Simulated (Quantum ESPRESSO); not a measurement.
## PtSe2: single-point calculation

The run: single-point calculation of PtSe2 (P-3m1, 3 atoms in the cell). Method and program: Kohn-Sham DFT of a periodic cell, PBE, spin-orbit coupling, PseudoDojo 0.4 FR PBE standard, no spin polarisation (Quantum ESPRESSO 7.5).

The structure derives from an entry of the Crystallography Open Database.

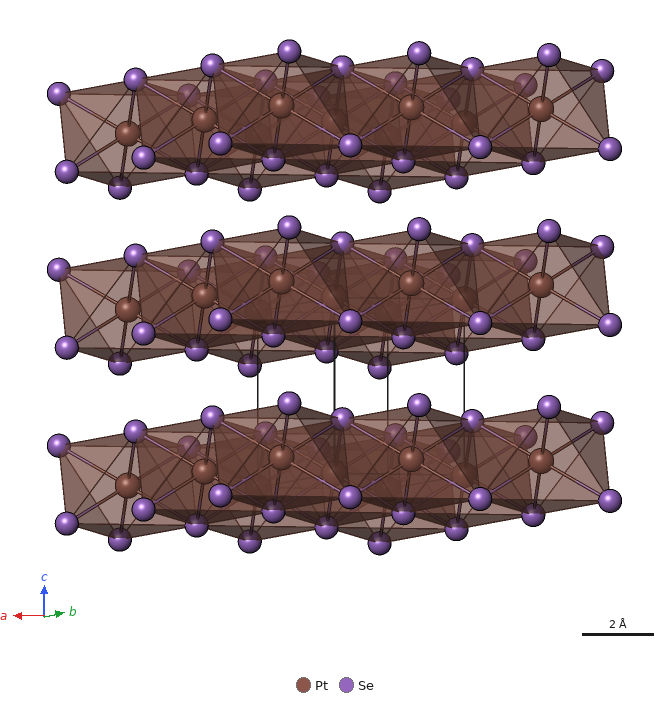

The structure (polyhedral view of the cell of the calculation, repeated 2 × 2 × 2, seen at an oblique angle; polyhedra are completed across the faces of the cell). An atom can appear more than once, as a periodic image.

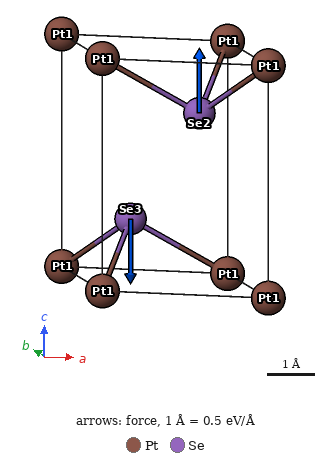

Forces on the atoms as blue arrows (ball-and-stick view of the cell of the calculation, seen slightly off an axis; atoms are numbered from 1 in the order of the input). The largest act on Se2, Se3 (0.72 eV/Å). 

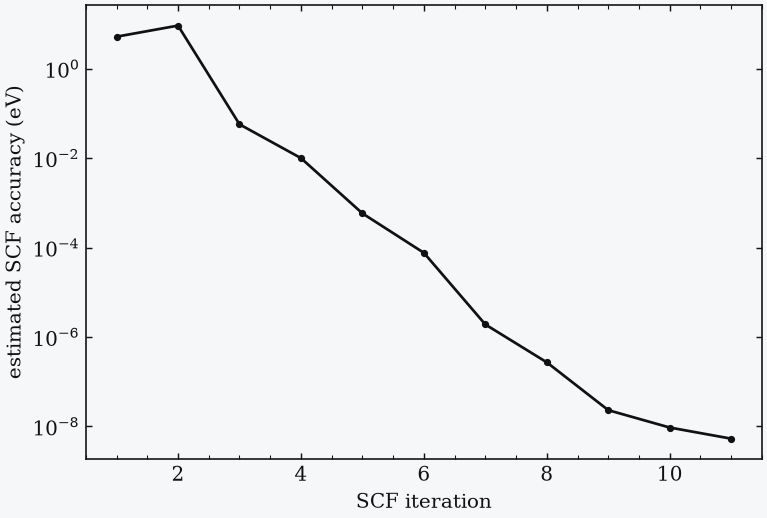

Convergence of the self-consistent field: estimated SCF accuracy against the iteration. The field takes 11 iterations in all.

These pictures come from the run below.

## Input file
```
&CONTROL
  calculation = 'scf'
  prefix = 'pwscf'
  outdir = './tmp'
  pseudo_dir = './pseudo'
  tprnfor = .true.
  tstress = .true.
  disk_io = 'nowf'
/
&SYSTEM
  ibrav = 0
  nat = 3
  ntyp = 2
  ecutwfc = 86
  nbnd = 68
  occupations = 'smearing'
  smearing = 'fd'
  degauss = 0.00367493
  noncolin = .true.
  lspinorb = .true.
/
&ELECTRONS
  conv_thr = 6d-10
  electron_maxstep = 120
  mixing_beta = 0.5
/
ATOMIC_SPECIES
Pt   195.0840 Pt.upf
Se    78.9710 Se.upf
CELL_PARAMETERS angstrom
   3.7240000000    0.0000000000    0.0000000000
  -1.8620000000    3.2250786037    0.0000000000
   0.0000000000    0.0000000000    5.0620000000
ATOMIC_POSITIONS crystal
Pt     0.0000000000    0.0000000000    0.0000000000
Se     0.6666666667    0.3333333333    0.7500000000
Se     0.3333333333    0.6666666667    0.2500000000
K_POINTS automatic
2 2 1 0 0 0
```

Run as:
```bash
OMP_NUM_THREADS=1 mpirun -n 2 pw.x -in pw.in > pw.out
```

## Output
```
This program is part of the open-source Quantum ESPRESSO suite
     for quantum simulation of materials; please cite
         "P. Giannozzi et al., J. Phys.:Condens. Matter 21 395502 (2009);
         "P. Giannozzi et al., J. Phys.:Condens. Matter 29 465901 (2017);
         "P. Giannozzi et al., J. Chem. Phys. 152 154105 (2020);
          URL
     in publications or presentations arising from this work. More details at

     Message from routine setup:
     using ibrav=0 with symmetry is DISCOURAGED, use correct ibrav instead

     Subspace diagonalization in iterative solution of the eigenvalue problem:
     a serial algorithm will be used

     --------------------
     sticks:   dense  smooth     PW     G-vecs:    dense   smooth      PW
     Min         579     579    156                22071    22071    3246
     Max         580     580    157                22080    22080    3251
     Sum        1159    1159    313                44151    44151    6497

     Using Slab Decomposition

     bravais-lattice index     =            0
     lattice parameter (alat)  =       7.0373  a.u.
     unit-cell volume          =     410.2690 (a.u.)^3
     number of atoms/cell      =            3
     number of atomic types    =            2
     number of electrons       =        50.00
     number of Kohn-Sham states=           68
     kinetic-energy cutoff     =      86.0000  Ry
     charge density cutoff     =     344.0000  Ry
     scf convergence threshold =      6.0E-10
     mixing beta               =       0.5000
     number of iterations used =            8  plain     mixing
     Exchange-correlation= PBE
                           (   1   4   3   4   0   0   0)
     Non magnetic calculation with spin-orbit

     celldm(1)=   7.037340  celldm(2)=   0.000000  celldm(3)=   0.000000
     celldm(4)=   0.000000  celldm(5)=   0.000000  celldm(6)=   0.000000

     crystal axes: (cart. coord. in units of alat)
               a(1) = (   1.000000   0.000000   0.000000 )
               a(2) = (  -0.500000   0.866025   0.000000 )
               a(3) = (   0.000000   0.000000   1.359291 )

     reciprocal axes: (cart. coord. in units 2 pi/alat)
               b(1) = (  1.000000  0.577350 -0.000000 )
               b(2) = (  0.000000  1.154701  0.000000 )
               b(3) = (  0.000000 -0.000000  0.735678 )

     PseudoPot. # 1 for Pt read from file:
     Pt.upf
     Pseudo is Norm-conserving + core correction, Zval = 18.0
     Generated using ONCVPSP code by D. R. Hamann
     Using radial grid of 1374 points, 14 beta functions with:
                l(1) =   0
                l(2) =   0
                l(3) =   1
                l(4) =   1
                l(5) =   1
                l(6) =   1
                l(7) =   2
                l(8) =   2
                l(9) =   2
               l(10) =   2
               l(11) =   3
               l(12) =   3
               l(13) =   3
               l(14) =   3

     PseudoPot. # 2 for Se read from file:
     Se.upf
     Pseudo is Norm-conserving + core correction, Zval = 16.0
     Generated using ONCVPSP code by D. R. Hamann
     Using radial grid of 1214 points, 10 beta functions with:
                l(1) =   0
                l(2) =   0
                l(3) =   1
                l(4) =   1
                l(5) =   1
                l(6) =   1
                l(7) =   2
                l(8) =   2
                l(9) =   2
               l(10) =   2

     atomic species   valence    mass     pseudopotential
     Pt               18.00   195.08400     Pt( 1.00)
     Se               16.00    78.97100     Se( 1.00)

     12 Sym. Ops., with inversion, found

   Cartesian axes

     site n.     atom                  positions (alat units)
         1        Pt     tau(   1) = (   0.0000000   0.0000000   0.0000000  )
         2        Se     tau(   2) = (   0.5000000   0.2886751   1.0194683  )
         3        Se     tau(   3) = (  -0.0000000   0.5773503   0.3398228  )

     number of k points=     2  Fermi-Dirac smearing, width (Ry)=  0.0037
                       cart. coord. in units 2pi/alat
        k(    1) = (   0.0000000   0.0000000   0.0000000), wk =   0.2500000
        k(    2) = (   0.0000000  -0.5773503   0.0000000), wk =   0.7500000

     Dense  grid:    44151 G-vectors     FFT dimensions: (  45,  45,  60)

     Initial potential from superposition of free atoms

     starting charge      49.9997, renormalised to      50.0000
     Starting wfcs are   56 randomized atomic wfcs +   12 random wfcs

     Self-consistent Calculation

     iteration #  1     ecut=    86.00 Ry     beta= 0.50
     Davidson diagonalization with overlap
     ethr =  1.00E-02,  avg # of iterations =  5.0

     Threshold (ethr) on eigenvalues was too large:
     Diagonalizing with lowered threshold

     Davidson diagonalization with overlap
     ethr =  7.61E-04,  avg # of iterations =  1.5

     total energy              =    -746.42709137 Ry
     estimated scf accuracy    <       0.37893336 Ry

     iteration #  2     ecut=    86.00 Ry     beta= 0.50
     Davidson diagonalization with overlap
     ethr =  7.58E-04,  avg # of iterations =  3.0

     total energy              =    -746.50463351 Ry
     estimated scf accuracy    <       0.67710805 Ry

     iteration #  3     ecut=    86.00 Ry     beta= 0.50
     Davidson diagonalization with overlap
     ethr =  7.58E-04,  avg # of iterations =  2.0

     total energy              =    -746.59666018 Ry
     estimated scf accuracy    <       0.00419300 Ry

     iteration #  4     ecut=    86.00 Ry     beta= 0.50
     Davidson diagonalization with overlap
     ethr =  8.39E-06,  avg # of iterations = 11.5

     total energy              =    -746.59707062 Ry
     estimated scf accuracy    <       0.00074186 Ry

     iteration #  5     ecut=    86.00 Ry     beta= 0.50
     Davidson diagonalization with overlap
     ethr =  1.48E-06,  avg # of iterations =  2.0

     total energy              =    -746.59713932 Ry
     estimated scf accuracy    <       0.00004252 Ry

     iteration #  6     ecut=    86.00 Ry     beta= 0.50
     Davidson diagonalization with overlap
     ethr =  8.50E-08,  avg # of iterations =  2.0

     total energy              =    -746.59714740 Ry
     estimated scf accuracy    <       0.00000555 Ry

     iteration #  7     ecut=    86.00 Ry     beta= 0.50
     Davidson diagonalization with overlap
     ethr =  1.11E-08,  avg # of iterations =  2.0

     total energy              =    -746.59714809 Ry
     estimated scf accuracy    <       0.00000014 Ry

     iteration #  8     ecut=    86.00 Ry     beta= 0.50
     Davidson diagonalization with overlap
     ethr =  2.83E-10,  avg # of iterations =  4.0

     total energy              =    -746.59714815 Ry
     estimated scf accuracy    <       0.00000002 Ry

     iteration #  9     ecut=    86.00 Ry     beta= 0.50
     Davidson diagonalization with overlap
     ethr =  3.74E-11,  avg # of iterations =  2.0

     total energy              =    -746.59714815 Ry
     estimated scf accuracy    <          1.7E-09 Ry

     iteration # 10     ecut=    86.00 Ry     beta= 0.50
     Davidson diagonalization with overlap
     ethr =  3.45E-12,  avg # of iterations =  2.0

     total energy              =    -746.59714815 Ry
     estimated scf accuracy    <          6.9E-10 Ry

     iteration # 11     ecut=    86.00 Ry     beta= 0.50
     Davidson diagonalization with overlap
     ethr =  1.37E-12,  avg # of iterations =  2.0

     End of self-consistent calculation

          k = 0.0000 0.0000 0.0000 (  5555 PWs)   bands (ev):

   -85.8451 -85.8451 -51.1161 -51.1161 -36.1953 -36.1953 -36.1137 -36.1137
   -35.2084 -35.2084 -35.1975 -35.1975 -35.1767 -35.1767 -35.1696 -35.1696
   -34.3208 -34.3208 -34.3182 -34.3182 -34.2949 -34.2949 -34.2867 -34.2867
   -34.2797 -34.2797 -34.2782 -34.2782  -1.8360  -1.8360   0.9878   0.9878
     6.5697   6.5697   7.0250   7.0250   7.3631   7.3631   9.4868   9.4868
     9.7759   9.7759  11.2418  11.2418  12.4684  12.4684  13.0224  13.0224
    14.3313  14.3313  15.2061  15.2061  15.3064  15.3064  17.3897  17.3897
    18.0500  18.0500  20.7149  20.7149  21.3870  21.3870  25.6048  25.6048
    25.6701  25.6703  26.0267  26.0267

          k = 0.0000-0.5774 0.0000 (  5512 PWs)   bands (ev):

   -85.8449 -85.8449 -51.1175 -51.1175 -36.1997 -36.1997 -36.1172 -36.1172
   -35.2076 -35.2076 -35.2024 -35.2024 -35.1754 -35.1754 -35.1705 -35.1705
   -34.3203 -34.3203 -34.3178 -34.3178 -34.2930 -34.2930 -34.2916 -34.2916
   -34.2787 -34.2787 -34.2771 -34.2771   0.0164   0.0164   0.0854   0.0854
     6.4364   6.4364   7.7080   7.7080   8.4646   8.4646   9.5781   9.5781
     9.7526   9.7526   9.9714   9.9714  10.4319  10.4319  10.4746  10.4746
    10.9883  10.9883  14.4909  14.4909  16.1590  16.1590  18.6241  18.6241
    19.5843  19.5843  20.9110  20.9110  21.1767  21.1767  25.0798  25.0798
    25.2799  25.2799  26.5369  26.5369

     the Fermi energy is    14.3778 ev

!    total energy              =    -746.59714815 Ry
     estimated scf accuracy    <          3.9E-10 Ry
     smearing contrib. (-TS)   =      -0.00281634 Ry
     internal energy E=F+TS    =    -746.59433181 Ry

     The total energy is F=E-TS. E is the sum of the following terms:
     one-electron contribution =    -361.33891283 Ry
     hartree contribution      =     197.19262105 Ry
     xc contribution           =    -144.54786767 Ry
     ewald contribution        =    -437.90017236 Ry

     convergence has been achieved in  11 iterations

     Forces acting on atoms (cartesian axes, Ry/au):

     atom    1 type  1   force =     0.00000000   -0.00000000    0.00000000
     atom    2 type  2   force =     0.00000000    0.00000000    0.02803357
     atom    3 type  2   force =     0.00000000    0.00000000   -0.02803357

     Total force =     0.039645     Total SCF correction =     0.000080

     Computing stress (Cartesian axis) and pressure

          total   stress  (Ry/bohr**3)                   (kbar)     P=       45.63
   0.00029818   0.00000000   0.00000000           43.86        0.00        0.00
   0.00000000   0.00029818   0.00000000            0.00       43.86        0.00
  -0.00000000  -0.00000000   0.00033421           -0.00       -0.00       49.16

=------------------------------------------------------------------------------=
   JOB DONE.
=------------------------------------------------------------------------------=
```

## Results in brief

```tsv
quantity	value
outcome	converged
space group (tolerance 0.01 Å)	P-3m1 (164)
electrons treated	50
free energy	−10157.9717 eV
Fermi energy	14.378 eV
gap on the k-point mesh	0.16 eV
pressure	4.56 GPa
largest force (length of the vector)	0.721 eV/Å
hardware	2 threads of Arm Neoverse V2, 24 GiB of memory available, shared host
wall time	18 s (CPU time 37 s)
peak memory	0.26 GiB
```

## Notes

Points of doubt noted for this run: coarse mesh. The mesh needn't hold the band edges, so the true gap of this method can differ. The k-point mesh may be coarse for a cell of this size, so the results may not be converged.
